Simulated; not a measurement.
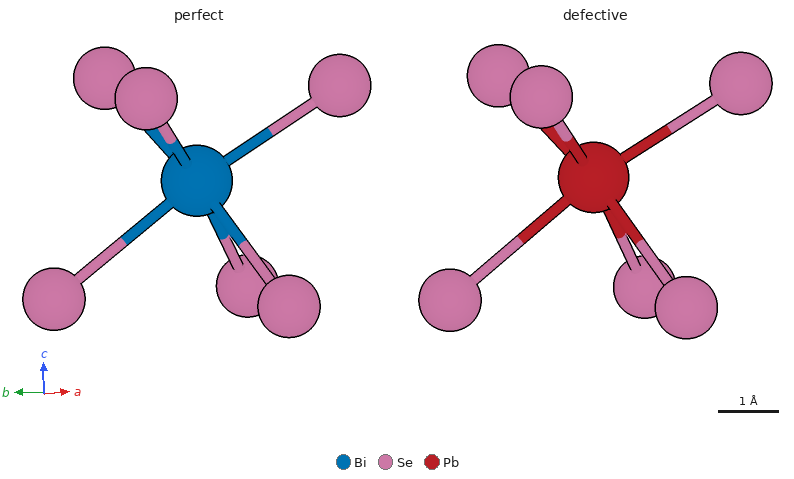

Left: perfect Bi2Se3. Right: the same region with one point defect, after relaxing the atoms in a supercell of 45 sites. Style: ball-and-stick. Shown: the atoms within 3.3 Å of one point, from a free direction.

Level of theory: DFT PBE, scalar-relativistic, plane waves, PAW. Set-up: plane-wave cutoff 420 eV; k-point mesh 2 × 2 × 2; occupations gaussian; smearing width 0.01 eV; mesh shifted by (0.5, 0.5, 0.5); collinear spin. The cell is small and the k-mesh coarse, so the numbers are rough. The axes drawn are those of the host's conventional cell.

What kind of defect was made?

Answer. A bismuth atom is replaced by lead.

The charge state of the cell is 0.

What does the relaxation do around it?

Answer. In the host the Bi atom has 6 Se at 2.88 to 3.11 Å; the Pb atom ends with 6 Se at 2.93 to 3.17 Å. Of the host's atoms, a selenium atom moves furthest from its site, by 0.09 Å. The Pb atom itself moves 0.05 Å from where it was put. The cell's net moment is 0.97 μB. Relaxing the atoms from the host's sites lowers the energy by 0.03 eV. At a tolerance of 0.02 Å the relaxed supercell has space group Cm.

Limits of the set-up: layers or molecules are held without a dispersion correction, so any spacing between them is unreliable.

Wall times with 45 atoms in the input, where recorded: PBE single point, 25 s on 4 threads of AMD EPYC 9R45 (Zen 5); PBE relaxation, 26 min on 4 threads of Arm Neoverse V1. Launch command: `dft run input.yaml --threads 4 --pin off --max-ram 10240MiB --backend cpu --events-out ev --progress --plain --runs-dir out`. Each time covers all that its run computed. The machines were shared, so the times are rough. The program was a development build.
